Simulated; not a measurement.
# From Si to C

System: Si (Fd-3m, 2 atoms in the cell).
Method of the first run: DFT PBE, scalar-relativistic, plane waves, PAW, no spin polarisation.
System of the second run: C (2 atoms in the cell).

On the first run: The structure derives from a Materials Project entry. On the second run: The structure was made by swapping elements on the sites of another compound; it need not be a known phase. It belongs to a series of runs on one base structure; here: Si -> C on all its sites. Text and figures count atoms from 1; the logs count them from 0 in places.

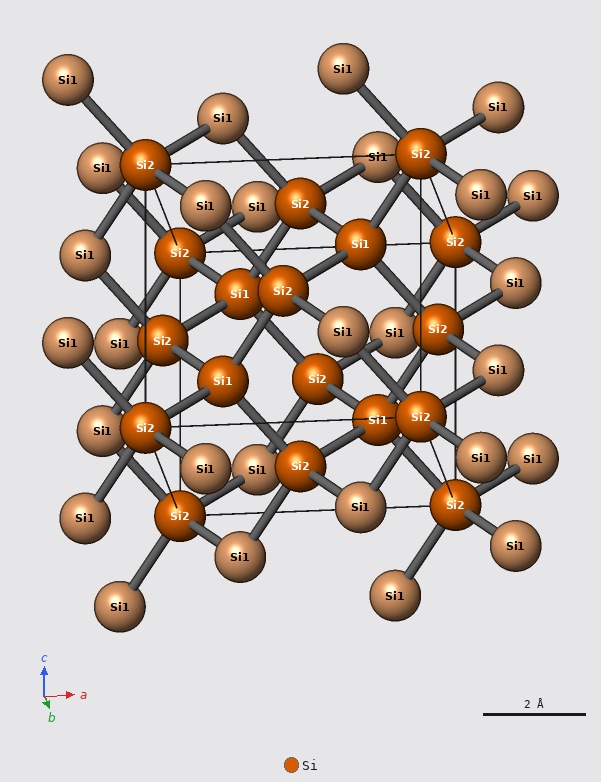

Figure 1. The structure (ball-and-stick view of the cell 4 times as large as that of the calculation, set on its symmetry axes, seen at an oblique angle; neighbours outside the cell are drawn fainter; atoms are numbered from 1 in the order of the input).

**The input, the first run**
```yaml
crystal:
  lattice:
    - [0.0, 2.7218511865, 2.7218511865]
    - [2.7218511865, 0.0, 2.7218511865]
    - [2.7218511865, 2.7218511865, 0.0]
  atoms:
    - { symbol: Si, position: [0.25, 0.25, 0.25] }
    - { symbol: Si, position: [0.0, 0.0, 0.0] }
basis:
  ecutwfc: 420
kpoints:
  mp_grid: { grid: [6, 6, 6] }
hamiltonian:
  xc: pbe
scf:
  occupations: { method: gaussian, width: 0.1 }
output:
  forces: true
  stress: true
  eigenvalues: true
```

Command:
```bash
dft run input.yaml --threads 1 --pin off --max-ram 2560MiB --backend cpu --events-out ev --progress --plain --runs-dir out
```

Hardware: 1 thread of Arm Neoverse N1, 80 GiB of memory available, shared host.

**Output, shortened to warnings, some set-up lines, iterations and results (the first run)**
```
Basis set: ecut = 420 eV, 749 PW (Γ), exchange–correlation on 54×54×54 points (8 copies of the dense FFT grid, shifted against one another)
Symmetry: 48 space group operations
k-points: 16 of 216
Initial density: superposition of atomic densities (neutral atoms: chi_scale 0, normalization atom), corrected by the library's trained network
[...]
SCF iter   1: F=—  HF=-1271.593688 eV  |F-HF|=—  |Δ(HF+E_count)|=         —  Δρ=8.99e-4  dr2=1.64e-4  ethr=1.77e-3  ⟨swp⟩=5.5  Hψ=1085  notcnv=0
SCF iter   2: F=—  HF=-1271.594000 eV  |F-HF|=—  |Δ(HF+E_count)|=   3.12e-4  Δρ=3.98e-4  dr2=3.17e-5  ethr=2.04e-6  ⟨swp⟩=2.2  Hψ=322  notcnv=0
SCF iter   3: F=—  HF=-1271.594044 eV  |F-HF|=—  |Δ(HF+E_count)|=   4.45e-5  Δρ=7.68e-5  dr2=1.72e-6  ethr=3.97e-7  ⟨swp⟩=2.1  Hψ=189  notcnv=0
SCF iter   4: F=—  HF=-1271.594045 eV  |F-HF|=—  |Δ(HF+E_count)|=   4.15e-7  Δρ=3.26e-5  dr2=3.17e-7  ethr=2.15e-8  ⟨swp⟩=1.0  Hψ=128  notcnv=0
SCF iter   5: F=-1271.594045 eV  HF=-1271.594045 eV  |F-HF|=7.15e-10  |Δ(HF+E_count)|=   9.30e-8  Δρ=1.14e-6  dr2=2.77e-10  ethr=3.97e-9  ⟨swp⟩=2.4  Hψ=196  notcnv=0
SCF iter   6: F=-1271.594045 eV  HF=-1271.594045 eV  |F-HF|=2.73e-12  |Δ(HF+E_count)|=  5.95e-10  Δρ=8.81e-8  dr2=1.79e-12  ethr=3.47e-12  ⟨swp⟩=1.0  Hψ=384  notcnv=0
SCF 1 converged in 6 iterations: F = -1271.594045 eV  dr2 = 1.79e-12
SCF converged after 6 iterations
Free energy (F): -1271.594045 eV
Harris-Foulkes:  -1271.594045 eV  (|F-HF|=2.73e-12)
Internal energy: -1271.594045 eV  (E = F + TS)
E sigma→0 (E₀):  -1271.594045 eV
Fermi energy:    6.515569 eV
--- Per-component energies (eV) ---
  E_band       = 8.967043
  E_kinetic    = 80.715014
  E_local      = -55.345529  (includes V_loc(G=0)·N_el)
  E_nonlocal   = 51.908520
  E_hartree    = 15.060539
  E_xc         = -110.337584
  E_vxc        = -93.440099  (∫ρ·V_xc dr)
  E_paw        = -1025.609057  (= ΣΔE_a)
  E_vpaw       = -4.991959  (= ΣTr[D̂ρ^β])
  E_aug_tail   = 0.000012  (compensation charges beyond the density's cutoff)
  E_ewald      = -227.985960
  E_smearing   = -0.000000  (= −TS)
  E_closure    = 0.000000  (closes the sum)
  Σ components = -1271.594045   (vs F -1271.594045, Δ=0.00e0)
--- Forces (eV/Å), atoms counted from 1 ---
  atom   1  Si     0.00000000    -0.00000000    -0.00000000
  atom   2  Si    -0.00000000     0.00000000    -0.00000000
  max |Σ_I F_I| component: 6.01e-17 eV/Å
--- Stress (GPa, compression-positive) ---
        1.405458      -0.000000      -0.000000
       -0.000000       1.405458       0.000000
        0.000000       0.000000       1.405458
  P = ⅓ Tr σ = 1.4055 GPa (14.055 kbar)
```

The input of the second run differs as follows (lines with − go, lines with + come):
```diff
-    - [0.0, 2.7218511865, 2.7218511865]
-    - [2.7218511865, 0.0, 2.7218511865]
-    - [2.7218511865, 2.7218511865, 0.0]
+    - [0.0, 2.1557119985, 2.1557119985]
+    - [2.1557119985, 0.0, 2.1557119985]
+    - [2.1557119985, 2.1557119985, 0.0]
-    - { symbol: Si, position: [0.25, 0.25, 0.25] }
-    - { symbol: Si, position: [0.0, 0.0, 0.0] }
+    - { symbol: C, position: [0.25, 0.25, 0.25] }
+    - { symbol: C, position: [0.0, 0.0, 0.0] }
-  mp_grid: { grid: [6, 6, 6] }
+  mp_grid: { grid: [8, 8, 8] }
```

Predict how the results change.

The total energies belong to different systems, so their difference says nothing on which is more stable or more accurate. The gap on the mesh goes from 0.72 to 2.63 eV. The pressure goes from 1.41 to −78.49 GPa. The volume per atom goes from 20.16 to 10.02 Å³. The number of SCF iterations is the same. The irreducible k-points go from 16 to 29. The plane waves at Γ go from 749 to 387.

**Output, shortened to warnings, some set-up lines, iterations and results (the second run)**
```
Basis set: ecut = 420 eV, 387 PW (Γ), exchange–correlation on 48×48×48 points (8 copies of the dense FFT grid, shifted against one another)
Symmetry: 48 space group operations
k-points: 29 of 512
Initial density: superposition of atomic densities (neutral atoms: chi_scale 0, normalization atom), corrected by the library's trained network
[...]
SCF iter   1: F=—  HF=-498.163349 eV  |F-HF|=—  |Δ(HF+E_count)|=         —  Δρ=2.10e-3  dr2=5.61e-4  ethr=1.77e-3  ⟨swp⟩=4.0  Hψ=1472  notcnv=0
SCF iter   2: F=—  HF=-498.163230 eV  |F-HF|=—  |Δ(HF+E_count)|=   1.19e-4  Δρ=1.03e-3  dr2=1.21e-4  ethr=7.01e-6  ⟨swp⟩=2.3  Hψ=561  notcnv=0
SCF iter   3: F=—  HF=-498.163647 eV  |F-HF|=—  |Δ(HF+E_count)|=   4.18e-4  Δρ=1.01e-4  dr2=1.53e-6  ethr=1.51e-6  ⟨swp⟩=2.0  Hψ=348  notcnv=0
SCF iter   4: F=—  HF=-498.163651 eV  |F-HF|=—  |Δ(HF+E_count)|=   3.25e-6  Δρ=2.03e-5  dr2=6.02e-8  ethr=1.92e-8  ⟨swp⟩=2.2  Hψ=344  notcnv=0
SCF iter   5: F=-498.163651 eV  HF=-498.163651 eV  |F-HF|=3.26e-10  |Δ(HF+E_count)|=   1.28e-7  Δρ=1.41e-6  dr2=1.93e-10  ethr=7.53e-10  ⟨swp⟩=2.2  Hψ=347  notcnv=0
SCF iter   6: F=-498.163651 eV  HF=-498.163651 eV  |F-HF|=1.88e-12  |Δ(HF+E_count)|=  3.22e-10  Δρ=9.58e-8  dr2=6.80e-13  ethr=2.41e-12  ⟨swp⟩=1.0  Hψ=685  notcnv=0
SCF 1 converged in 6 iterations: F = -498.163651 eV  dr2 = 6.80e-13
SCF converged after 6 iterations
Free energy (F): -498.163651 eV
Harris-Foulkes:  -498.163651 eV  (|F-HF|=1.88e-12)
Internal energy: -498.163651 eV  (E = F + TS)
E sigma→0 (E₀):  -498.163651 eV
Fermi energy:    6.440445 eV
--- Per-component energies (eV) ---
  E_band       = -8.958649
  E_kinetic    = 154.213150
  E_local      = -166.727928  (includes V_loc(G=0)·N_el)
  E_nonlocal   = 50.713700
  E_hartree    = 36.354044
  E_xc         = -89.028005
  E_vxc        = -109.783626  (∫ρ·V_xc dr)
  E_paw        = -195.828345  (= ΣΔE_a)
  E_vpaw       = -10.082049  (= ΣTr[D̂ρ^β])
  E_aug_tail   = 0.000011  (compensation charges beyond the density's cutoff)
  E_ewald      = -287.860279
  E_smearing   = -0.000000  (= −TS)
  E_closure    = 0.000000  (closes the sum)
  Σ components = -498.163651   (vs F -498.163651, Δ=0.00e0)
--- Forces (eV/Å), atoms counted from 1 ---
  atom   1  C     -0.00000000     0.00000000    -0.00000000
  atom   2  C     -0.00000000    -0.00000000    -0.00000000
  max |Σ_I F_I| component: 5.18e-16 eV/Å
--- Stress (GPa, compression-positive) ---
      -78.490741       0.000000       0.000000
        0.000000     -78.490741       0.000000
       -0.000000       0.000000     -78.490741
  P = ⅓ Tr σ = -78.4907 GPa (-784.907 kbar)
```

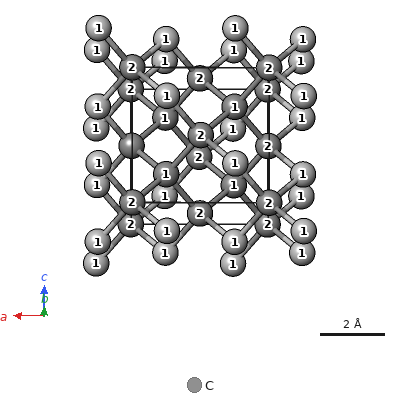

Figure 2. The input structure of the second run (ball-and-stick view of the cell 4 times as large as that of the calculation, set on its symmetry axes, seen at an oblique angle; neighbours outside the cell are drawn fainter; atoms are numbered from 1 in the order of the input).

**The two runs side by side**

```csv
quantity,the first run,the second run
outcome,converged,converged
free energy per atom (eV),−635.7970,−249.0818
gap on the mesh (eV),0.72,2.63
pressure (GPa),1.41,−78.49
volume per atom (Å³),20.16,10.02
largest force (eV/Å),0.000,0.000
SCF iterations,6,6
irreducible k-points,16,29
plane waves at Γ,749,387
wall time (shared host),0.83 s,0.73 s
```

For the second run: The cell is under a tension of 78 GPa at this level, so it is not at its volume of zero pressure.
